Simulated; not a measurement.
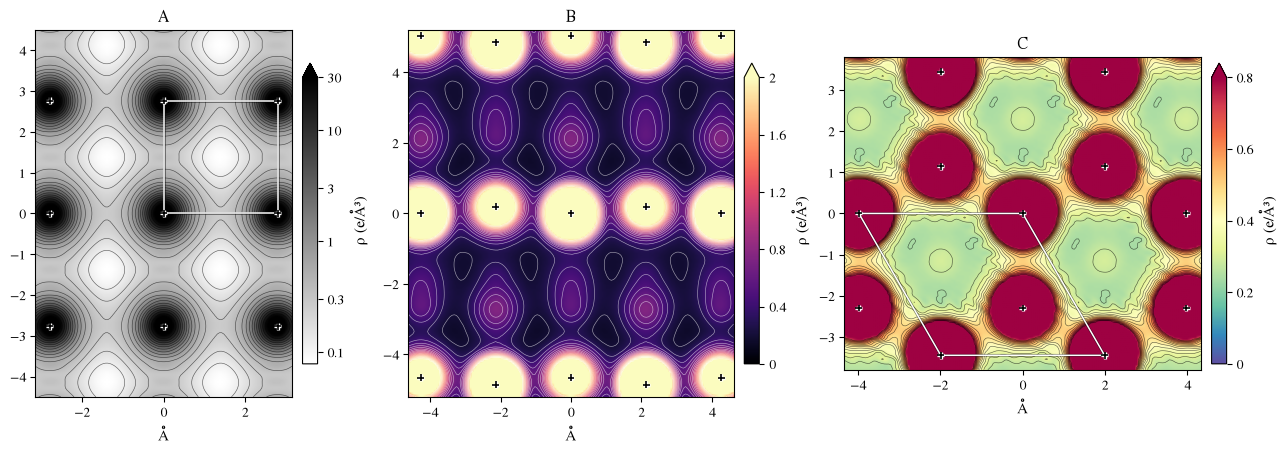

The valence electron density of 3 systems, each on a plane through atoms (crosses mark nuclei in the plane).

Computed with an electronic-structure code, DFT r2SCAN, scalar-relativistic, plane waves, PAW.

System 1: Ni2Ge, the (001) plane of the conventional cell. Space group P6₃/mmc; a cell that goes back to a database of computed crystals (as listed there, or changed since), not necessarily the ambient phase; computed without spin polarisation.

System 2: Ge, the (010) plane of the conventional cell. Space group Cmmm; a structure from a database of computed crystals, not necessarily the ambient phase; changed on purpose from its base cell (strain +0.000 along x and y, +0.025 along z, atoms carried along); computed pressure about −4 GPa in this cell.

System 3: Ta4N5, the (11̄0) plane of the conventional cell. Space group I4/m; a cell that goes back to a database of computed crystals (as listed there, or changed since), not necessarily the ambient phase; computed without spin polarisation.

```
CELL_PARAMETERS angstrom
6.86541 0.00000 0.00000
0.00000 -6.86541 0.00000
0.00000 0.00000 -4.26376
ATOMIC_POSITIONS crystal
Ta 0.10561 0.71706 0.50000
Ta 0.60561 0.21706 0.00000
Ta 0.28294 0.10561 0.50000
Ta 0.78294 0.60561 0.00000
Ta 0.71706 0.89439 0.50000
Ta 0.21706 0.39439 0.00000
Ta 0.39439 0.78294 0.00000
Ta 0.89439 0.28294 0.50000
N 0.00000 0.00000 0.50000
N 0.50000 0.50000 0.00000
N 0.80852 0.59170 0.50000
N 0.30852 0.09170 0.00000
N 0.40830 0.80852 0.50000
N 0.90830 0.30852 0.00000
N 0.09170 0.69148 0.00000
N 0.59170 0.19148 0.50000
N 0.19148 0.40830 0.50000
N 0.69148 0.90830 0.00000
```

Q: Which map belongs to which system?

A: Panel A is system 2, Ge: the plane holds Ge. Ge–Ge (2.77 Å): ρ at the midpoint is about 0.34 e/Å³. Panel B is system 3, Ta4N5: the plane holds Ta and N. Ta–N (2.14 Å): ρ at the midpoint is about 0.64 e/Å³. Panel C is system 1, Ni2Ge: the plane holds Ni and Ge. Ni–Ge (2.30 Å): the density is about 0.51 e/Å³ at the midpoint.

Wall times: r2SCAN single point, 27 s on one thread; r2SCAN cell relaxation (2 runs, 6 to 9 atoms), 3.4 to 8.6 min each on 1 to 2 threads. They ran on various Intel Xeon processors. Launch command of the longest: `dft run input.yaml --threads 2 --pin off --max-ram 5120MiB --backend cpu --events-out ev --progress --plain --runs-dir out`. This isn't a like-for-like benchmark. The hosts were shared, and the program was a development build.
